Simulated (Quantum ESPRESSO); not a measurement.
## Al$_{2}$Au: single-point calculation (part 2 of 2)

Al$_{2}$Au (Fm-3m, 3 atoms in the cell); Kohn-Sham DFT of a periodic cell, r2SCAN, SG15 PBE 1.2, no spin polarisation (Quantum ESPRESSO 7.5); cutoff 1020.43 eV, 5×5×5 k-mesh, fermi-dirac of 0.05 eV. The structure derives from an entry of the Crystallography Open Database. The volume is scaled by 0.94.

**What the program printed, continued**
```
   -96.3958 -93.0779 -93.0765 -52.2683 -52.2683 -52.2645 -52.2635 -52.2600
   -52.2600 -46.5803 -46.5795 -46.5795   3.2745   6.6071   7.1196   7.1196
     7.7300   8.0754  14.2137  14.3857  14.3857  16.6635  17.8641  21.0590
    21.5686  21.5686  22.3240  22.3240  22.7556

          k = 0.1414 0.1414 0.1414 (  3765 PWs)   bands (ev):

   -96.3958 -93.0780 -93.0765 -52.2673 -52.2671 -52.2671 -52.2611 -52.2611
   -52.2608 -46.5801 -46.5794 -46.5794   3.0712   6.7349   7.0044   7.0044
     7.9371   7.9371  13.0787  15.9745  15.9745  17.7806  19.3797  19.3797
    19.8264  20.5099  20.5099  21.0692  25.1945

          k = 0.2828 0.2828 0.0000 (  3761 PWs)   bands (ev):

   -96.3958 -93.0778 -93.0767 -52.2687 -52.2652 -52.2648 -52.2635 -52.2629
   -52.2596 -46.5806 -46.5798 -46.5794   3.9690   6.5659   7.1416   7.2141
     7.8086   8.1082  11.4850  12.4803  15.4897  17.9304  19.1537  19.5148
    20.4175  20.4599  22.5061  23.7866  25.2608

          k =-0.2828-0.2828 0.5657 (  3758 PWs)   bands (ev):

   -96.3957 -93.0773 -93.0772 -52.2683 -52.2661 -52.2657 -52.2626 -52.2623
   -52.2599 -46.5811 -46.5800 -46.5795   5.2235   6.6783   7.2544   7.3724
     7.9402   8.0130   8.9296  11.9943  13.8007  17.0423  19.4975  20.2330
    21.2115  22.9685  23.0552  23.7642  28.1352

          k =-0.1414-0.1414 0.4243 (  3764 PWs)   bands (ev):

   -96.3957 -93.0777 -93.0768 -52.2680 -52.2679 -52.2662 -52.2619 -52.2604
   -52.2604 -46.5810 -46.5797 -46.5795   4.4837   6.4521   7.2224   7.3291
     7.8570   8.1701  10.3696  13.1921  13.3823  16.8557  18.8430  20.3784
    21.1145  21.5846  24.4243  25.0474  25.2122

          k = 0.1414-0.1414 0.4243 (  3764 PWs)   bands (ev):

   -96.3957 -93.0777 -93.0768 -52.2680 -52.2679 -52.2662 -52.2619 -52.2604
   -52.2604 -46.5810 -46.5797 -46.5795   4.4837   6.4521   7.2224   7.3291
     7.8570   8.1701  10.3696  13.1921  13.3823  16.8557  18.8430  20.3783
    21.1145  21.5846  24.4243  25.0474  25.2122

          k = 0.2828-0.0000 0.2828 (  3761 PWs)   bands (ev):

   -96.3958 -93.0778 -93.0767 -52.2687 -52.2652 -52.2648 -52.2635 -52.2629
   -52.2596 -46.5806 -46.5798 -46.5794   3.9690   6.5659   7.1416   7.2141
     7.8086   8.1082  11.4850  12.4803  15.4897  17.9304  19.1537  19.5148
    20.4175  20.4599  22.5061  23.7866  25.2608

          k = 0.4243 0.1414 0.1414 (  3764 PWs)   bands (ev):

   -96.3957 -93.0777 -93.0768 -52.2680 -52.2679 -52.2662 -52.2619 -52.2604
   -52.2604 -46.5810 -46.5797 -46.5795   4.4837   6.4521   7.2224   7.3291
     7.8570   8.1701  10.3696  13.1921  13.3823  16.8557  18.8430  20.3783
    21.1145  21.5846  24.4243  25.0474  25.2121

          k =-0.1414-0.4243 0.7071 (  3749 PWs)   bands (ev):

   -96.3957 -93.0774 -93.0771 -52.2694 -52.2683 -52.2658 -52.2628 -52.2596
   -52.2590 -46.5810 -46.5803 -46.5795   5.7854   6.3776   7.1082   7.6881
     7.8232   8.1315   9.7060  10.6495  12.4051  18.2716  18.6814  19.4450
    21.9232  23.5715  25.0495  25.9612  26.2936

          k = 0.0000-0.2828 0.5657 (  3749 PWs)   bands (ev):

   -96.3957 -93.0774 -93.0771 -52.2694 -52.2683 -52.2658 -52.2628 -52.2596
   -52.2590 -46.5810 -46.5803 -46.5795   5.7854   6.3776   7.1082   7.6881
     7.8232   8.1315   9.7060  10.6495  12.4051  18.2716  18.6814  19.4450
    21.9232  23.5715  25.0495  25.9612  26.2936

          k =-0.4243 0.4243-0.1414 (  3758 PWs)   bands (ev):

   -96.3957 -93.0773 -93.0772 -52.2683 -52.2661 -52.2657 -52.2626 -52.2623
   -52.2599 -46.5811 -46.5800 -46.5795   5.2235   6.6783   7.2544   7.3724
     7.9402   8.0130   8.9296  11.9943  13.8007  17.0423  19.4975  20.2330
    21.2115  22.9685  23.0552  23.7642  28.1352

          k =-0.2828 0.5657-0.2828 (  3758 PWs)   bands (ev):

   -96.3957 -93.0773 -93.0772 -52.2683 -52.2661 -52.2657 -52.2626 -52.2623
   -52.2599 -46.5811 -46.5800 -46.5795   5.2235   6.6783   7.2544   7.3724
     7.9402   8.0130   8.9296  11.9943  13.8007  17.0423  19.4975  20.2330
    21.2115  22.9685  23.0552  23.7642  28.1355

          k =-0.1414 0.7071-0.4243 (  3749 PWs)   bands (ev):

   -96.3957 -93.0774 -93.0771 -52.2694 -52.2683 -52.2658 -52.2628 -52.2596
   -52.2590 -46.5810 -46.5803 -46.5795   5.7854   6.3776   7.1082   7.6881
     7.8232   8.1315   9.7060  10.6495  12.4051  18.2716  18.6814  19.4450
    21.9232  23.5715  25.0495  25.9612  26.2936

          k =-0.7071 0.1414 0.1414 (  3759 PWs)   bands (ev):

   -96.3957 -93.0775 -93.0771 -52.2694 -52.2685 -52.2682 -52.2602 -52.2600
   -52.2586 -46.5815 -46.5800 -46.5795   6.0988   6.6356   6.8641   7.7431
     8.1380   8.1492   8.8283  10.7704  12.3215  16.4705  18.2955  21.1152
    23.6927  23.8119  24.4034  26.3481  27.4782

          k =-0.5657 0.2828-0.0000 (  3749 PWs)   bands (ev):

   -96.3957 -93.0774 -93.0771 -52.2694 -52.2683 -52.2658 -52.2628 -52.2596
   -52.2590 -46.5810 -46.5803 -46.5795   5.7854   6.3776   7.1082   7.6881
     7.8232   8.1315   9.7060  10.6495  12.4051  18.2716  18.6814  19.4450
    21.9232  23.5715  25.0495  25.9612  26.2936

          k =-0.2828 0.2828 0.0000 (  3761 PWs)   bands (ev):

   -96.3958 -93.0778 -93.0767 -52.2687 -52.2652 -52.2648 -52.2635 -52.2629
   -52.2596 -46.5806 -46.5798 -46.5794   3.9690   6.5659   7.1416   7.2141
     7.8086   8.1082  11.4850  12.4803  15.4897  17.9304  19.1537  19.5148
    20.4175  20.4599  22.5061  23.7866  25.2608

          k =-0.1414 0.4243-0.1414 (  3764 PWs)   bands (ev):

   -96.3957 -93.0777 -93.0768 -52.2680 -52.2679 -52.2662 -52.2619 -52.2604
   -52.2604 -46.5810 -46.5797 -46.5795   4.4837   6.4521   7.2224   7.3291
     7.8570   8.1701  10.3696  13.1921  13.3823  16.8557  18.8430  20.3784
    21.1145  21.5846  24.4243  25.0474  25.2121

          k = 0.0000 0.5657-0.2828 (  3749 PWs)   bands (ev):

   -96.3957 -93.0774 -93.0771 -52.2694 -52.2683 -52.2658 -52.2628 -52.2596
   -52.2590 -46.5810 -46.5803 -46.5795   5.7854   6.3776   7.1082   7.6881
     7.8232   8.1315   9.7060  10.6495  12.4051  18.2716  18.6814  19.4450
    21.9232  23.5715  25.0495  25.9612  26.2936

          k =-0.5657-0.0000 0.2828 (  3749 PWs)   bands (ev):

   -96.3957 -93.0774 -93.0771 -52.2694 -52.2683 -52.2658 -52.2628 -52.2596
   -52.2590 -46.5810 -46.5803 -46.5795   5.7854   6.3776   7.1082   7.6881
     7.8232   8.1315   9.7060  10.6495  12.4051  18.2716  18.6814  19.4450
    21.9232  23.5715  25.0495  25.9612  26.2936

          k =-0.4243 0.1414 0.1414 (  3764 PWs)   bands (ev):

   -96.3957 -93.0777 -93.0768 -52.2680 -52.2679 -52.2662 -52.2619 -52.2604
   -52.2604 -46.5810 -46.5797 -46.5795   4.4837   6.4521   7.2224   7.3291
     7.8570   8.1701  10.3696  13.1921  13.3823  16.8557  18.8430  20.3783
    21.1145  21.5846  24.4243  25.0474  25.2121

          k =-0.2828 0.2828 0.2828 (  3750 PWs)   bands (ev):

   -96.3958 -93.0776 -93.0769 -52.2654 -52.2653 -52.2653 -52.2630 -52.2630
   -52.2627 -46.5812 -46.5794 -46.5794   4.4249   6.7902   7.1348   7.1348
     8.0652   8.0652   9.1499  14.6779  14.6779  18.0582  18.6410  18.6410
    18.8628  23.0305  23.0305  23.8593  27.4639

          k =-0.1414 0.4243 0.1414 (  3764 PWs)   bands (ev):

   -96.3957 -93.0777 -93.0768 -52.2680 -52.2679 -52.2662 -52.2619 -52.2604
   -52.2604 -46.5810 -46.5797 -46.5795   4.4837   6.4521   7.2224   7.3291
     7.8570   8.1701  10.3696  13.1921  13.3823  16.8557  18.8430  20.3783
    21.1145  21.5846  24.4243  25.0474  25.2121

          k =-0.0000 0.5657 0.0000 (  3768 PWs)   bands (ev):

   -96.3957 -93.0777 -93.0769 -52.2693 -52.2693 -52.2685 -52.2593 -52.2593
   -52.2593 -46.5817 -46.5796 -46.5796   5.4093   6.2104   7.3936   7.6905
     7.6905   8.2914   9.8132  12.1171  12.1171  16.2201  16.6605  22.2702
    23.9533  23.9533  24.9769  26.4646  26.4647

          k =-0.5657 0.0000 0.5657 (  3759 PWs)   bands (ev):

   -96.3957 -93.0775 -93.0771 -52.2694 -52.2685 -52.2682 -52.2602 -52.2600
   -52.2586 -46.5815 -46.5800 -46.5795   6.0988   6.6356   6.8641   7.7431
     8.1380   8.1492   8.8283  10.7704  12.3215  16.4705  18.2955  21.1152
    23.6927  23.8119  24.4034  26.3481  27.4781

          k =-0.4243 0.1414 0.4243 (  3758 PWs)   bands (ev):

   -96.3957 -93.0773 -93.0772 -52.2683 -52.2661 -52.2657 -52.2626 -52.2623
   -52.2599 -46.5811 -46.5800 -46.5795   5.2235   6.6783   7.2544   7.3724
     7.9402   8.0130   8.9296  11.9943  13.8007  17.0423  19.4975  20.2330
    21.2115  22.9685  23.0552  23.7642  28.1352

          k =-0.1414 0.1414 0.4243 (  3764 PWs)   bands (ev):

   -96.3957 -93.0777 -93.0768 -52.2680 -52.2679 -52.2662 -52.2619 -52.2604
   -52.2604 -46.5810 -46.5797 -46.5795   4.4837   6.4521   7.2224   7.3291
     7.8570   8.1701  10.3696  13.1921  13.3823  16.8557  18.8430  20.3783
    21.1145  21.5846  24.4243  25.0474  25.2121

          k =-0.0000 0.2828 0.2828 (  3761 PWs)   bands (ev):

   -96.3958 -93.0778 -93.0767 -52.2687 -52.2652 -52.2648 -52.2635 -52.2629
   -52.2596 -46.5806 -46.5798 -46.5794   3.9690   6.5659   7.1416   7.2141
     7.8086   8.1082  11.4850  12.4803  15.4897  17.9304  19.1537  19.5148
    20.4175  20.4599  22.5061  23.7866  25.2608

          k = 0.1414 0.4243 0.1414 (  3764 PWs)   bands (ev):

   -96.3957 -93.0777 -93.0768 -52.2680 -52.2679 -52.2662 -52.2619 -52.2604
   -52.2604 -46.5810 -46.5797 -46.5795   4.4837   6.4521   7.2224   7.3291
     7.8570   8.1701  10.3696  13.1921  13.3823  16.8557  18.8430  20.3784
    21.1145  21.5846  24.4243  25.0474  25.2121

          k =-0.4243-0.1414 0.7071 (  3749 PWs)   bands (ev):

   -96.3957 -93.0774 -93.0771 -52.2694 -52.2683 -52.2658 -52.2628 -52.2596
   -52.2590 -46.5810 -46.5803 -46.5795   5.7854   6.3776   7.1082   7.6881
     7.8232   8.1315   9.7060  10.6495  12.4051  18.2716  18.6814  19.4450
    21.9232  23.5715  25.0495  25.9612  26.2936

          k =-0.2828 0.0000 0.5657 (  3749 PWs)   bands (ev):

   -96.3957 -93.0774 -93.0771 -52.2694 -52.2683 -52.2658 -52.2628 -52.2596
   -52.2590 -46.5810 -46.5803 -46.5795   5.7854   6.3776   7.1082   7.6881
     7.8232   8.1315   9.7060  10.6495  12.4051  18.2716  18.6814  19.4450
    21.9232  23.5715  25.0495  25.9612  26.2936

          k =-0.0000-0.0000 0.5657 (  3768 PWs)   bands (ev):

   -96.3957 -93.0777 -93.0769 -52.2693 -52.2693 -52.2685 -52.2593 -52.2593
   -52.2593 -46.5817 -46.5796 -46.5796   5.4093   6.2104   7.3936   7.6905
     7.6905   8.2914   9.8132  12.1171  12.1171  16.2201  16.6605  22.2702
    23.9533  23.9533  24.9769  26.4646  26.4647

          k = 0.1414 0.1414 0.4243 (  3764 PWs)   bands (ev):

   -96.3957 -93.0777 -93.0768 -52.2680 -52.2679 -52.2662 -52.2619 -52.2604
   -52.2604 -46.5810 -46.5797 -46.5795   4.4837   6.4521   7.2224   7.3291
     7.8570   8.1701  10.3696  13.1921  13.3823  16.8557  18.8430  20.3784
    21.1145  21.5846  24.4243  25.0474  25.2121

          k = 0.2828 0.2828 0.2828 (  3750 PWs)   bands (ev):

   -96.3958 -93.0776 -93.0769 -52.2654 -52.2653 -52.2653 -52.2630 -52.2630
   -52.2627 -46.5812 -46.5794 -46.5794   4.4249   6.7902   7.1348   7.1348
     8.0652   8.0652   9.1499  14.6779  14.6779  18.0582  18.6410  18.6410
    18.8628  23.0305  23.0305  23.8593  27.4637

          k =-0.2828-0.2828 0.8485 (  3758 PWs)   bands (ev):

   -96.3957 -93.0773 -93.0772 -52.2683 -52.2661 -52.2657 -52.2626 -52.2623
   -52.2599 -46.5811 -46.5800 -46.5795   5.2235   6.6783   7.2544   7.3724
     7.9402   8.0130   8.9296  11.9943  13.8007  17.0423  19.4975  20.2330
    21.2115  22.9685  23.0552  23.7642  28.1354

          k =-0.1414-0.1414 0.7071 (  3759 PWs)   bands (ev):

   -96.3957 -93.0775 -93.0771 -52.2694 -52.2685 -52.2682 -52.2602 -52.2600
   -52.2586 -46.5815 -46.5800 -46.5795   6.0988   6.6356   6.8641   7.7431
     8.1380   8.1492   8.8283  10.7704  12.3215  16.4705  18.2955  21.1152
    23.6927  23.8119  24.4034  26.3481  27.4782

          k =-0.5657 0.5657-0.0000 (  3759 PWs)   bands (ev):

   -96.3957 -93.0775 -93.0771 -52.2694 -52.2685 -52.2682 -52.2602 -52.2600
   -52.2586 -46.5815 -46.5800 -46.5795   6.0988   6.6356   6.8641   7.7431
     8.1380   8.1492   8.8283  10.7704  12.3215  16.4705  18.2955  21.1152
    23.6927  23.8119  24.4034  26.3482  27.4786

          k =-0.4243 0.7071-0.1414 (  3749 PWs)   bands (ev):

   -96.3957 -93.0774 -93.0771 -52.2694 -52.2683 -52.2658 -52.2628 -52.2596
   -52.2590 -46.5810 -46.5803 -46.5795   5.7854   6.3776   7.1082   7.6881
     7.8232   8.1315   9.7060  10.6495  12.4051  18.2716  18.6814  19.4450
    21.9232  23.5715  25.0495  25.9612  26.2936

          k =-0.2828 0.8485-0.2828 (  3758 PWs)   bands (ev):

   -96.3957 -93.0773 -93.0772 -52.2683 -52.2661 -52.2657 -52.2626 -52.2623
   -52.2599 -46.5811 -46.5800 -46.5795   5.2235   6.6783   7.2544   7.3724
     7.9402   8.0130   8.9296  11.9943  13.8007  17.0423  19.4975  20.2330
    21.2115  22.9685  23.0552  23.7642  28.1351

          k =-0.8485 0.2828 0.2828 (  3758 PWs)   bands (ev):

   -96.3957 -93.0773 -93.0772 -52.2683 -52.2661 -52.2657 -52.2626 -52.2623
   -52.2599 -46.5811 -46.5800 -46.5795   5.2235   6.6783   7.2544   7.3724
     7.9402   8.0130   8.9296  11.9943  13.8007  17.0423  19.4975  20.2330
    21.2115  22.9685  23.0552  23.7642  28.1352

          k =-0.7071 0.4243 0.1414 (  3749 PWs)   bands (ev):

   -96.3957 -93.0774 -93.0771 -52.2694 -52.2683 -52.2658 -52.2628 -52.2596
   -52.2590 -46.5810 -46.5803 -46.5795   5.7854   6.3776   7.1082   7.6881
     7.8232   8.1315   9.7060  10.6495  12.4051  18.2716  18.6814  19.4450
    21.9232  23.5715  25.0495  25.9612  26.2936

          k =-0.4243 0.4243 0.1414 (  3758 PWs)   bands (ev):

   -96.3957 -93.0773 -93.0772 -52.2683 -52.2661 -52.2657 -52.2626 -52.2623
   -52.2599 -46.5811 -46.5800 -46.5795   5.2235   6.6783   7.2544   7.3724
     7.9402   8.0130   8.9296  11.9943  13.8007  17.0423  19.4975  20.2330
    21.2115  22.9685  23.0552  23.7642  28.1351

          k =-0.2828 0.5657 0.0000 (  3749 PWs)   bands (ev):

   -96.3957 -93.0774 -93.0771 -52.2694 -52.2683 -52.2658 -52.2628 -52.2596
   -52.2590 -46.5810 -46.5803 -46.5795   5.7854   6.3776   7.1082   7.6881
     7.8232   8.1315   9.7060  10.6495  12.4051  18.2716  18.6814  19.4450
    21.9232  23.5715  25.0495  25.9612  26.2936

          k =-0.1414 0.7071-0.1414 (  3759 PWs)   bands (ev):

   -96.3957 -93.0775 -93.0771 -52.2694 -52.2685 -52.2682 -52.2602 -52.2600
   -52.2586 -46.5815 -46.5800 -46.5795   6.0988   6.6356   6.8641   7.7431
     8.1380   8.1492   8.8283  10.7704  12.3215  16.4705  18.2955  21.1152
    23.6927  23.8119  24.4034  26.3481  27.4781

          k =-0.7071 0.1414 0.4243 (  3749 PWs)   bands (ev):

   -96.3957 -93.0774 -93.0771 -52.2694 -52.2683 -52.2658 -52.2628 -52.2596
   -52.2590 -46.5810 -46.5803 -46.5795   5.7854   6.3776   7.1082   7.6881
     7.8232   8.1315   9.7060  10.6495  12.4051  18.2716  18.6814  19.4450
    21.9232  23.5715  25.0495  25.9612  26.2936

          k =-0.5657 0.2828 0.2828 (  3758 PWs)   bands (ev):

   -96.3957 -93.0773 -93.0772 -52.2683 -52.2661 -52.2657 -52.2626 -52.2623
   -52.2599 -46.5811 -46.5800 -46.5795   5.2235   6.6783   7.2544   7.3724
     7.9402   8.0130   8.9296  11.9943  13.8007  17.0423  19.4975  20.2330
    21.2115  22.9685  23.0552  23.7642  28.1355

     the Fermi energy is    14.1891 ev

!    total energy              =    -551.83384884 Ry
     estimated scf accuracy    <          8.1E-10 Ry
     smearing contrib. (-TS)   =      -0.00030714 Ry
     internal energy E=F+TS    =    -551.83354170 Ry

     The total energy is F=E-TS. E is the sum of the following terms:
     one-electron contribution =    -303.98948768 Ry
     hartree contribution      =     142.17187685 Ry
     xc contribution           =     -56.99711041 Ry
     ewald contribution        =    -333.01882045 Ry

     convergence has been achieved in  10 iterations

     Computing stress (Cartesian axis) and pressure

          total   stress  (Ry/bohr**3)                   (kbar)     P=       98.89
   0.00067221   0.00000000  -0.00000000           98.89        0.00       -0.00
   0.00000000   0.00067221  -0.00000000            0.00       98.89       -0.00
  -0.00000000  -0.00000000   0.00067221           -0.00       -0.00       98.89

=------------------------------------------------------------------------------=
   JOB DONE.
=------------------------------------------------------------------------------=
```

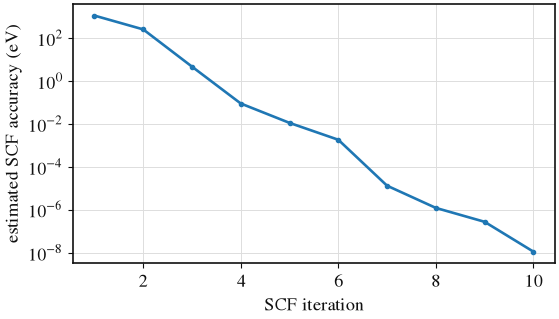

Convergence of the self-consistent field: estimated SCF accuracy against the iteration. The field takes 10 iterations in all.

The run was set up as follows.

**Input file**
```
&CONTROL
  calculation = 'scf'
  prefix = 'pwscf'
  outdir = './tmp'
  pseudo_dir = './pseudo'
  tstress = .true.
  disk_io = 'nowf'
/
&SYSTEM
  ibrav = 0
  nat = 3
  ntyp = 2
  ecutwfc = 75
  nbnd = 29
  input_dft = 'r2scan'
  occupations = 'smearing'
  smearing = 'fd'
  degauss = 0.00367493
  nosym = .true.
  nr1 = 48
  nr2 = 48
  nr3 = 48
/
&ELECTRONS
  conv_thr = 1d-08
  electron_maxstep = 120
  mixing_beta = 0.5
/
ATOMIC_SPECIES
Au   196.9666 Au_ONCV_PBE-1.2.upf
Al    26.9815 Al_ONCV_PBE-1.2.upf
CELL_PARAMETERS angstrom
   0.0000000000    2.9387583261    2.9387583261
   2.9387583261    0.0000000000    2.9387583261
   2.9387583261    2.9387583261    0.0000000000
ATOMIC_POSITIONS crystal
Au     0.0000000000    0.0000000000    0.0000000000
Al     0.7500000000    0.7500000000    0.7500000000
Al     0.2500000000    0.2500000000    0.2500000000
K_POINTS automatic
5 5 5 0 0 0
```

Run as:
```bash
OMP_NUM_THREADS=1 mpirun -n 2 pw.x -nk 2 -in pw.in > pw.out
```

**Key numbers**

- outcome: converged
- space group (tolerance 0.01 Å): Fm-3m (225)
- electrons treated: 41
- free energy: −7508.0820 eV
- Fermi energy: 14.189 eV
- gap on the k-point mesh: none (metallic)
- pressure: 9.89 GPa
- hardware: 2 threads of Intel Xeon (Granite Rapids), 16 GiB of memory available, shared host
- wall time: 2.2 min (CPU time 4.4 min)
- peak memory: 0.28 GiB

**Remarks**

Further notes kept with the run: potentials made for another functional. Points of doubt noted for this run: coarse mesh; potentials made for another functional. Spin–orbit coupling is left out, which matters for Au. The cell is under a pressure of 9.9 GPa at this level, so it is not at its volume of zero pressure.
